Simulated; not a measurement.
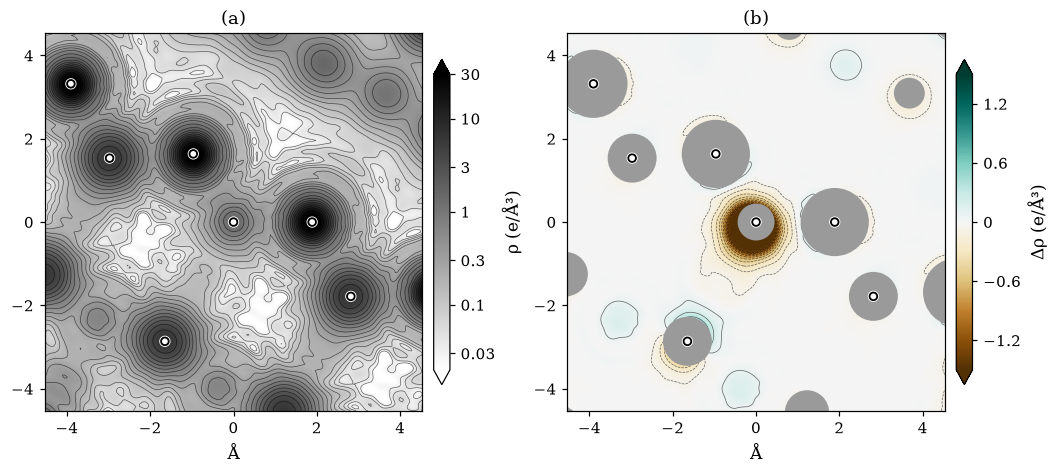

A point defect in Zn3InGaO6, in a 44-site supercell (relaxed): (a) valence pseudo-density and (b) its difference from the perfect crystal, on a plane through the defect site (centre) and two of its neighbours; periodic copies of the defect may show near the edges. Circles mark nuclei; grey discs cover the cores in (b).

Host space group R3m; k mesh 2×2×1, Gaussian smearing of 0.05 eV; spin-polarised. The host cell comes from a database of computed structures, not from a measurement. Periodic copies of the defect are only 6.7 Å apart, so its states may overlap. The defect started at one place with small seeded moments; other sites and spin states weren't tried.

All numbers below come from an electronic-structure code, DFT PBE, scalar-relativistic, plane waves, PAW.

Question: Which defect is it: H on an oxygen site, interstitial H or a gallium vacancy?

Answer: H on an oxygen site: the site holds an atom whose density differs from that of its host twins. Counted by group (filled d shells left out), the cell holds 5 valence electrons fewer than the perfect one, and no moment. The electron count is odd, yet no moment remains: both spins share partly filled bands (by smearing, or filled at some k-points only), which isn't shown to be the ground state.

Cost: 3 timed runs behind this (inputs of 44 atoms) took 17 s to 7 min of wall time each, on 4 threads of Arm Neoverse N1. Launch command: `dft run input.yaml --threads 4 --pin off --max-ram 10240MiB --backend cpu --events-out ev --progress --plain --runs-dir out`. The machines were shared with other jobs. The program was a development build.
